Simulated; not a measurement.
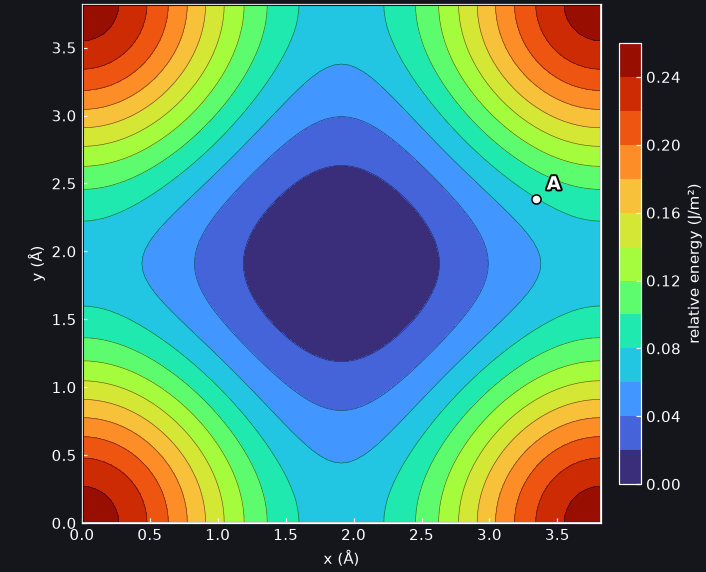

A bilayer of two SnO sheets (8 atoms in the cell). The upper layer of a bilayer is slid over the lower one; relaxed at each slide: nothing; the origin of the map has Sn5 above Sn4; the distance between the facing planes is held at 3.80 Å. Places are given modulo a cell vector. The map is drawn in real space over the plane of the slide. Grid: 8 × 8 points; 15 points were computed and 49 follow by symmetry. Energies: J/m², counted from the lowest grid point. At a held distance the lowest stacking need not be the one that binds best once the distance relaxes. All numbers below come from an electronic-structure code, DFT PBE+D3(BJ), scalar-relativistic, plane waves, PAW. Settings: cutoff 420 eV, k-mesh 7×7×1, gaussian smearing 0.05 eV, no spin polarisation.

The picture shows filled contours, the outline of one cell of the plane, the point A. Between grid points the surface is interpolated.

### Is A at rest? If not, where is it pushed?

A, at (7/8, 5/8) of the cell vectors, is not a stationary point. The computed force is 0.091 eV/Å in the plane, pointing down and left in the picture (components −0.048 and −0.078 eV/Å, for the cell of 14.59 Å², or 0.1 J/m² for each Å).

PAW datasets: the set soft_1.

Timing: a run of the calculation behind this (8 atoms in its input) took 75 s of wall time on 2 threads of AMD EPYC 9R45 (Zen 5). The command was `dft run input.yaml --threads 2 --pin off --max-ram 6144MiB --backend cpu --events-out ev --progress --plain --runs-dir out`. The host was shared, and the program was a development build.
